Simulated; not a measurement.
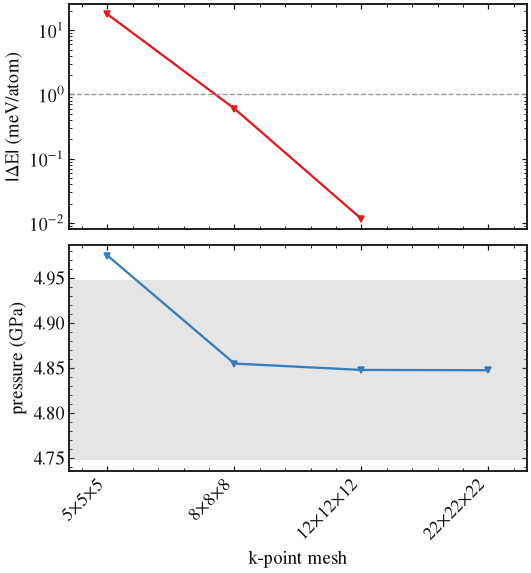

Convergence test: the k-point mesh is varied and all else is held.
The run: SiC (F-43m, 2 atoms in the cell), by the program, DFT, PBE, all-electron LAPW, scalar-relativistic; cutoff 415 eV, Fermi–Dirac smearing of 0.05 eV.
ΔE is the free energy less its value at the densest setting, 22×22×22.
Dashed lines or grey bands mark the tolerance: 1 meV/atom and 0.1 GPa.

### What is enough for the free energy to 1 meV/atom?

The free energy is within 1 meV/atom of the densest setting's value from 8×8×8 on. It is off by 18 meV/atom at 5×5×5 (always above it).

### How does the pressure behave (tolerance 0.1 GPa)?

The pressure is within 0.1 GPa of the densest setting's value from 8×8×8 on. It is 4.97 GPa at 5×5×5 and 4.85 GPa at 22×22×22.

Timing: 4 timed runs behind this (inputs of 2 atoms) took 3.8 to 81 s of wall time each, on one thread of Arm Neoverse V1. The hosts were shared with other jobs. The program was a development build.
